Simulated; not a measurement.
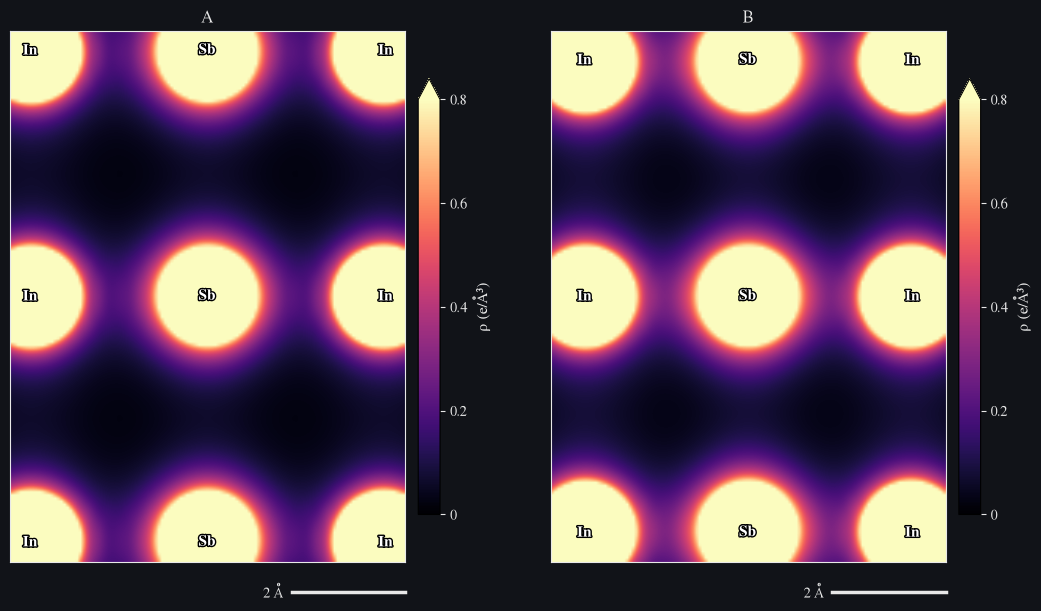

InSb. The valence pseudo-density of two cells that differ in size and shape, on the (101) plane of each (indices in the axes of the calculation cell), at one length scale and on one colour scale: A has 29.5 Å³ an atom and B 25.1.

Computed with DFT LDA, scalar-relativistic, plane waves, PAW.

The density is the valence pseudo-density of a PAW calculation; it isn't the true density close to the nuclei.

The larger cell:

```xyz
2
Lattice="3.1269 0.0000 0.0000 0.0000 6.2717 0.0000 0.0000 0.0000 3.0099" Properties=species:S:1:pos:R:3 pbc="T T T"
In    0.0000    0.0000    0.3849
Sb    0.0000    3.1359    0.3676
```

The smaller cell: a = 2.886 Å, b = 5.789 Å, c = 3.010 Å, α = 90.00°, β = 90.00°, γ = 90.00°.

Q: What changes from the larger cell to the smaller?

A: From the larger cell to the smaller, the shortest In–Sb contact goes from 3.14 to 2.89 Å, and the density at its midpoint from 0.21 to 0.29 e/Å³; the pressure goes from −3.4 to 6 GPa.

PAW datasets: the set soft_1.

Of two timed runs behind this (LDA single point; inputs of 2 atoms), the shorter took 34 s of wall time and the longer 43 s, on 2 threads of Arm Neoverse N1. The hosts were shared, and the program was a development build.
